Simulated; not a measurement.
**Run report: Au, geometry relaxation (part 2 of 3)**

Au (slab, 24 atoms in the cell); DFT PBE, scalar-relativistic, plane waves, PAW, no spin polarisation; cutoff 420 eV, 2×12×1 k-mesh, Gaussian smearing of 0.1 eV. The structure derives from an entry of the Crystallography Open Database. The input holds or restrains some coordinates. It belongs to a series of runs on one base structure; here: flat (0 0 1) slab.

Geometry of the input (Å; fractional positions):
```
17.6414  0.0000  0.0000
0.0000  2.9402  0.0000
0.0000  0.0000  20.3162
Au 0.0000  0.0000  0.0738
Au 0.0833  0.5000  0.1762
Au 0.1667  1.0000  0.0738
Au 0.2500  0.5000  0.1762
Au 0.3333  1.0000  0.0738
Au 0.4167  0.5000  0.1762
Au 0.5000  1.0000  0.0738
Au 0.5833  0.5000  0.1762
Au 0.6667  1.0000  0.0738
Au 0.7500  0.5000  0.1762
Au 0.8333  1.0000  0.0738
Au 0.9167  0.5000  0.1762
Au 0.0000  0.0000  0.2785
Au 0.0833  0.5000  0.3808
Au 0.1667  1.0000  0.2785
Au 0.2500  0.5000  0.3808
Au 0.3333  1.0000  0.2785
Au 0.4167  0.5000  0.3808
Au 0.5000  1.0000  0.2785
Au 0.5833  0.5000  0.3808
Au 0.6667  1.0000  0.2785
Au 0.7500  0.5000  0.3808
Au 0.8333  1.0000  0.2785
Au 0.9167  0.5000  0.3808
```

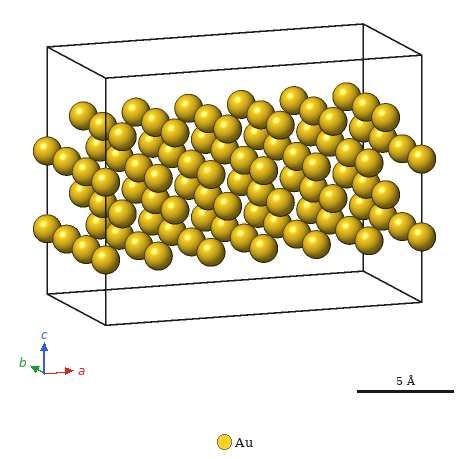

Fig. 1: The geometry at step 3 of the log (spheres-only view of the 1 × 3 repeat of the cell, with the vacuum cut short, seen slightly off an axis).

## Output, continued
```
--- Forces (eV/Å), atoms counted from 1 ---
  atom   1  Au     0.00000000     0.00000000     0.10852771
  atom   2  Au     0.00000000    -0.00000000    -0.10625854
  atom   3  Au     0.00000000     0.00000000     0.10852771
  atom   4  Au    -0.00000000    -0.00000000    -0.10625854
  atom   5  Au    -0.00000000     0.00000000     0.10852771
  atom   6  Au     0.00000000    -0.00000000    -0.10625854
  atom   7  Au    -0.00000000     0.00000000     0.10852771
  atom   8  Au    -0.00000000    -0.00000000    -0.10625854
  atom   9  Au    -0.00000000     0.00000000     0.10852771
  atom  10  Au     0.00000000    -0.00000000    -0.10625854
  atom  11  Au    -0.00000000     0.00000000     0.10852771
  atom  12  Au    -0.00000000    -0.00000000    -0.10625854
  atom  13  Au     0.00000000    -0.00000000    -0.00079806
  atom  14  Au    -0.00000000    -0.00000000    -0.00147146
  atom  15  Au     0.00000000    -0.00000000    -0.00079806
  atom  16  Au    -0.00000000    -0.00000000    -0.00147146
  atom  17  Au    -0.00000000    -0.00000000    -0.00079806
  atom  18  Au    -0.00000000    -0.00000000    -0.00147146
  atom  19  Au    -0.00000000    -0.00000000    -0.00079806
  atom  20  Au    -0.00000000    -0.00000000    -0.00147146
  atom  21  Au    -0.00000000    -0.00000000    -0.00079806
  atom  22  Au     0.00000000    -0.00000000    -0.00147146
  atom  23  Au    -0.00000000    -0.00000000    -0.00079806
  atom  24  Au    -0.00000000    -0.00000000    -0.00147146
  max |Σ_I F_I| component: 2.11e-6 eV/Å
--- Band table (eV; the first three rows and the last of 14) ---
  k-point 0: bands = ["-100.4005", "-100.3996", "-100.3996", "-100.3979", "-100.3979", "-100.3970", "-100.3802", "-100.3796", "-100.3796", "-100.3783", ... 64 levels left out ..., "-51.3608", "-51.3608", "-51.3608", "-51.3483", "-51.3466", "-51.3466", "-51.3434", "-51.3434", "-51.3419", "-51.3381", "-51.3381", "-51.3365", "-51.3365", "-51.3333", "-51.3333", "-51.3318", "-51.3184", "-51.3166", "-51.3166", "-51.3134", "-51.3134", "-51.3118", "-3.8885", "-3.3248", "-3.3248", "-2.3883", "-2.1024", "-2.1024", "-1.9702",
      "-1.9702", "-1.6464", "-1.6289", "-1.6113", "-1.6113", "-1.3972", "-1.2233", "-1.1192", "-1.1192", "-1.1048", "-0.8828", "-0.8828", "-0.8541", "-0.8541", "-0.8170", "-0.8170", "-0.6935", "-0.6935", "-0.6662", "-0.6343", "-0.5953", "-0.1831", "-0.1831", "0.0692", "0.0692", "0.1033", "0.2796", "0.2796", "0.3523", "0.3621", "0.4287", "0.4287", "0.4302", "0.5354", "0.5354", "0.5984", "0.6048", "0.6629", "0.6629", "0.6709",
      "0.6709", "0.6794", "0.6913", "0.7375", "0.7375", "0.8201", "0.8201", "0.8292", "0.8292", "0.8580", "0.8580", "0.8640", "0.8640", "0.8743", "0.8743", "0.9709", "0.9709", "1.0713", "1.0713", "1.2283", "1.2501", "1.2793", "1.2793", "1.4195", "1.4484", "1.4523", "1.4523", "1.4850", "1.4850", "1.5087", "1.5432", "1.5432", "1.6681", "1.6681", "1.6944", "1.6944", "1.6944", "1.8419", "1.8419", "1.8759",
      "1.8759", "1.9801", "1.9899", "1.9899", "2.0331", "2.0446", "2.0446", "2.0932", "2.0932", "2.2297", "2.2297", "2.2780", "2.2780", "2.4034", "2.4287", "2.4471", "2.4826", "2.4826", "2.5125", "2.5125", "2.6055", "2.6112", "2.6253", "2.6253", "2.6291", "2.6291", "2.6403", "2.6403", "2.6450", "2.6450", "2.8895", "2.8949", "2.8969", "2.9045", "2.9045", "2.9170", "2.9170", "2.9884", "2.9884", "3.0021",
      "3.1103", "3.1103", "3.1415", "3.1415", "3.1701", "3.1701", "4.3573", "4.3573", "4.5128", "4.6303", "4.6398", "5.0103", "5.0373", "5.3994", "5.3994", "6.3439", "6.9903", "6.9903", "7.1916", "7.2008", "7.5998", "7.5998", "8.0211", "8.0211", "9.1880", "9.1880", "9.7301", "9.8328", "10.1142", "10.1682", "10.1682", "10.1692", "10.1938", "10.1938", "10.2439", "10.2439", "11.4611", "11.6508", "11.6508", "11.6689",
      "11.6689", "11.8138", "11.8138", "11.8365", "11.8365", "11.9420", "11.9420", "12.2511", "13.0105", "13.0349", "13.3075"]
  k-point 1: bands = ["-100.4003", "-100.3994", "-100.3994", "-100.3977", "-100.3977", "-100.3968", "-100.3801", "-100.3794", "-100.3794", "-100.3781", ... 64 levels left out ..., "-51.3666", "-51.3604", "-51.3604", "-51.3478", "-51.3461", "-51.3461", "-51.3442", "-51.3430", "-51.3430", "-51.3426", "-51.3426", "-51.3415", "-51.3394", "-51.3394", "-51.3378", "-51.3377", "-51.3179", "-51.3162", "-51.3162", "-51.3130", "-51.3130", "-51.3115", "-3.7416", "-3.1788", "-3.1788", "-2.2658", "-1.9675", "-1.9675", "-1.8292",
      "-1.8292", "-1.5276", "-1.5137", "-1.4781", "-1.4781", "-1.3032", "-1.1367", "-0.9982", "-0.9917", "-0.9917", "-0.7767", "-0.7767", "-0.7750", "-0.7750", "-0.6908", "-0.6908", "-0.5771", "-0.5630", "-0.5630", "-0.5528", "-0.5239", "-0.1820", "-0.1820", "-0.0043", "-0.0043", "0.1406", "0.1928", "0.1928", "0.2510", "0.2563", "0.4060", "0.4060", "0.4470", "0.4470", "0.4941", "0.5323", "0.5517", "0.7059", "0.7111", "0.7111",
      "0.7123", "0.7123", "0.7241", "0.7241", "0.7443", "0.7443", "0.7445", "0.7614", "0.7620", "0.8198", "0.8198", "0.8482", "0.8482", "0.8631", "0.8631", "1.0139", "1.0167", "1.0167", "1.0260", "1.0681", "1.0681", "1.2181", "1.3221", "1.3221", "1.4459", "1.4459", "1.4649", "1.4823", "1.4823", "1.5171", "1.5604", "1.5604", "1.6699", "1.6702", "1.6702", "1.6750", "1.7276", "1.7276", "1.8125", "1.8210",
      "1.8210", "1.8660", "1.8660", "1.9018", "1.9018", "1.9978", "2.1595", "2.1754", "2.1987", "2.2076", "2.2416", "2.2416", "2.3076", "2.3076", "2.3487", "2.3487", "2.3721", "2.4655", "2.4655", "2.5115", "2.5115", "2.6103", "2.6103", "2.6338", "2.6338", "2.6371", "2.6371", "2.6668", "2.7104", "2.7215", "2.7840", "2.7934", "2.7934", "2.8247", "2.8325", "2.9125", "2.9125", "2.9370", "3.0023", "3.0605",
      "3.0605", "3.0897", "3.0897", "3.1448", "3.4180", "3.4180", "4.5978", "4.5978", "4.7836", "4.7881", "4.7915", "5.3235", "5.3403", "5.5939", "5.5939", "6.7172", "7.1096", "7.1096", "7.3086", "7.3202", "7.8421", "7.8421", "8.2422", "8.2422", "9.3999", "9.3999", "9.8587", "9.9276", "10.1735", "10.2264", "10.2605", "10.2605", "10.2917", "10.2917", "10.3738", "10.3738", "11.5856", "11.7609", "11.7609", "11.7648",
      "11.7648", "11.9523", "11.9523", "11.9602", "11.9602", "12.0684", "12.0684", "12.2486", "13.0940", "13.1176", "13.4486"]
  k-point 2: bands = ["-100.3996", "-100.3988", "-100.3988", "-100.3971", "-100.3971", "-100.3963", "-100.3796", "-100.3789", "-100.3789", "-100.3776", ... 64 levels left out ..., "-51.3654", "-51.3608", "-51.3593", "-51.3593", "-51.3590", "-51.3590", "-51.3559", "-51.3559", "-51.3543", "-51.3466", "-51.3450", "-51.3450", "-51.3420", "-51.3420", "-51.3406", "-51.3365", "-51.3166", "-51.3150", "-51.3150", "-51.3120", "-51.3120", "-51.3105", "-3.3248", "-2.7688", "-2.7688", "-1.9702", "-1.6193", "-1.6193", "-1.4740",
      "-1.4740", "-1.2325", "-1.2309", "-1.1308", "-1.1308", "-1.1192", "-0.8541", "-0.8170", "-0.6899", "-0.6899", "-0.6209", "-0.6209", "-0.5739", "-0.5739", "-0.5340", "-0.5241", "-0.2946", "-0.2946", "-0.2691", "-0.2691", "-0.1931", "-0.1931", "-0.1849", "-0.1849", "-0.1831", "0.0308", "0.0308", "0.0615", "0.0712", "0.2622", "0.2622", "0.2796", "0.2799", "0.2799", "0.4690", "0.4690", "0.5023", "0.5117", "0.5117", "0.5217",
      "0.6629", "0.6709", "0.6968", "0.7022", "0.7704", "0.7704", "0.8201", "0.8218", "0.8218", "0.8640", "0.8691", "0.8691", "0.8858", "0.8858", "0.9258", "0.9258", "1.1247", "1.1306", "1.1457", "1.1457", "1.2181", "1.2181", "1.2665", "1.2665", "1.2793", "1.3398", "1.3398", "1.4461", "1.4461", "1.4523", "1.4800", "1.4800", "1.5173", "1.5173", "1.6140", "1.6140", "1.6727", "1.6955", "1.7202", "1.7202",
      "1.7422", "1.7422", "1.8419", "1.8759", "1.9899", "2.0278", "2.0278", "2.0446", "2.1123", "2.1182", "2.2297", "2.2414", "2.2414", "2.2552", "2.2552", "2.3143", "2.3143", "2.3980", "2.3980", "2.4031", "2.4031", "2.4687", "2.4687", "2.5824", "2.5824", "2.6125", "2.6166", "2.6166", "2.6228", "2.6253", "2.6450", "2.8219", "2.8219", "2.9045", "2.9580", "2.9600", "2.9768", "2.9768", "3.0692", "3.0692",
      "3.1415", "3.1701", "3.4655", "3.4655", "3.8443", "3.8443", "5.0988", "5.1002", "5.1065", "5.1065", "5.3994", "6.0344", "6.0386", "6.0715", "6.0715", "7.4061", "7.4061", "7.5998", "7.6878", "7.7035", "8.4886", "8.4886", "8.8543", "8.8543", "9.9973", "9.9973", "10.1682", "10.2439", "10.3632", "10.4090", "10.5065", "10.5065", "10.5921", "10.5921", "10.7621", "10.7621", "11.8138", "11.9420", "12.0012", "12.0012",
      "12.1060", "12.1060", "12.1767", "12.1767", "12.3289", "12.3289", "12.4310", "12.4310", "13.3075", "13.3310", "13.3522"]
  k-point 13: bands = ["-100.3968", "-100.3968", "-100.3956", "-100.3956", "-100.3943", "-100.3943", "-100.3775", "-100.3775", "-100.3762", "-100.3762", ... 64 levels left out ..., "-51.4155", "-51.4155", "-51.4057", "-51.4057", "-51.3768", "-51.3768", "-51.3668", "-51.3668", "-51.3415", "-51.3415", "-51.3394", "-51.3394", "-51.3378", "-51.3378", "-51.3372", "-51.3372", "-51.3115", "-51.3115", "-51.3091", "-51.3091", "-51.3068", "-51.3068", "-1.5276", "-1.5276", "-1.5137", "-1.5137", "-1.3050", "-1.3050", "-1.2785",
      "-1.2785", "-1.0462", "-1.0462", "-1.0423", "-1.0423", "-0.9867", "-0.9867", "-0.9728", "-0.9728", "-0.7810", "-0.7810", "-0.7595", "-0.7595", "-0.5771", "-0.5771", "-0.5528", "-0.5528", "-0.3266", "-0.3266", "-0.2831", "-0.2831", "-0.1239", "-0.1239", "-0.0753", "-0.0753", "-0.0739", "-0.0739", "-0.0646", "-0.0646", "0.2510", "0.2510", "0.2563", "0.2563", "0.2737", "0.2737", "0.3051", "0.3051", "0.5323", "0.5323", "0.5517",
      "0.5517", "0.7445", "0.7445", "0.7620", "0.7620", "0.9696", "0.9696", "0.9825", "0.9825", "1.0139", "1.0139", "1.0260", "1.0260", "1.2792", "1.2792", "1.2843", "1.2843", "1.5891", "1.5891", "1.6165", "1.6165", "1.6553", "1.6553", "1.6699", "1.6699", "1.6733", "1.6733", "1.6750", "1.6750", "2.1669", "2.1669", "2.1748", "2.1748", "2.1753", "2.1753", "2.1797", "2.1797", "2.1987", "2.1987", "2.2076",
      "2.2076", "2.6340", "2.6340", "2.6381", "2.6381", "2.7104", "2.7104", "2.7160", "2.7160", "2.7215", "2.7215", "2.7234", "2.7234", "2.7248", "2.7248", "2.7294", "2.7294", "2.8247", "2.8247", "2.8325", "2.8325", "3.0312", "3.0312", "3.0332", "3.0332", "3.0339", "3.0339", "3.0474", "3.0474", "3.4260", "3.4260", "3.4503", "3.4503", "4.7881", "4.7881", "4.7915", "4.7915", "5.3235", "5.3235", "5.3403",
      "5.3403", "5.5060", "5.5060", "5.5068", "5.5068", "6.6497", "6.6497", "6.6512", "6.6512", "6.7523", "6.7523", "6.7534", "6.7534", "7.3086", "7.3086", "7.3202", "7.3202", "8.3299", "8.3299", "8.3307", "8.3307", "8.4019", "8.4019", "8.4143", "8.4143", "10.1283", "10.1283", "10.1404", "10.1404", "10.1735", "10.1735", "10.2264", "10.2264", "10.6862", "10.6862", "10.7174", "10.7174", "10.7180", "10.7180", "10.7237",
      "10.7237", "12.4019", "12.4019", "12.4099", "12.4099", "13.0940", "13.0940", "13.1176", "13.1176", "13.4986", "13.4986"]
```

A run of the PBE relaxation behind this (24 atoms in its input) took 13 min (wall time) on 4 threads of Intel Xeon at 2.5 GHz (Skylake/Cascade Lake), with a peak memory of 6.3 GiB. Command: `dft run input.yaml --threads 4 --pin off --max-ram 11264MiB --backend cpu --events-out ev --progress --plain --runs-dir out`. The host was shared, and the program was a development build.
